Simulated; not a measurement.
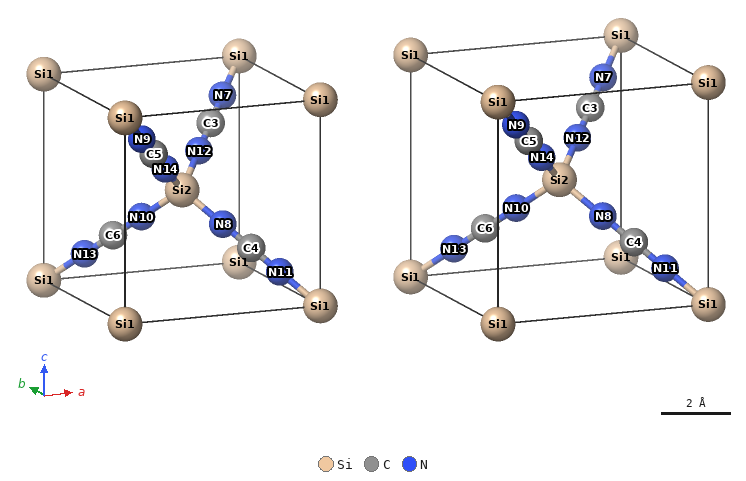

Two geometries of solid SiC$_{2}$N$_{4}$ (set up in Pn-3m) (coarse preliminary run), drawn at one scale. One is the start of a relaxation, the other its converged end. Style: ball-and-stick. Shown: the cell of the calculation, slightly off an axis.

All numbers below come from an electronic-structure code, DFT PBEsol, scalar-relativistic, plane waves, PAW. Set-up: plane-wave cutoff 420 eV; k-point mesh 4 × 4 × 4; occupations gaussian; smearing width 0.1 eV; no spin polarisation; cell and atoms relaxed; force threshold 0.05 eV/Å; at most 80 steps.

Question: Which of the two is the end point?

Answer: The right one is the relaxed one. The largest moves relative to the cell, 0.017 Å, are those of 8 atoms (N7, N8, N9, N10 and others). N12 goes along [−1 −1 −1]. C and Si stay in place. The volume changes by +24.8 %, with a = b = c 6.189 → 6.662 Å (+7.7 %). Near-neighbour distances that change, for instance: Si1–N11 1.576 → 1.679 Å, C3–N12 1.104 → 1.206 Å. The space group stays Pn-3m (No. 224). The energy falls by 7.117 eV per cell of the calculation in 5 accepted moves (7 points after the start). Largest force component: 5.2 eV/Å at the start, 0.027 eV/Å at the end. The pressure goes from 42.10 to 0.33 GPa. At 2 points the geometry stayed and the basis and grid were re-selected for the new cell (energy shift of 0.370 eV per cell of the calculation at most each time). The run took 6.2 s on 4 threads of AMD EPYC 9R45 96-Core Processor (Zen 5), on a shared host, peak memory 0.77 GiB.
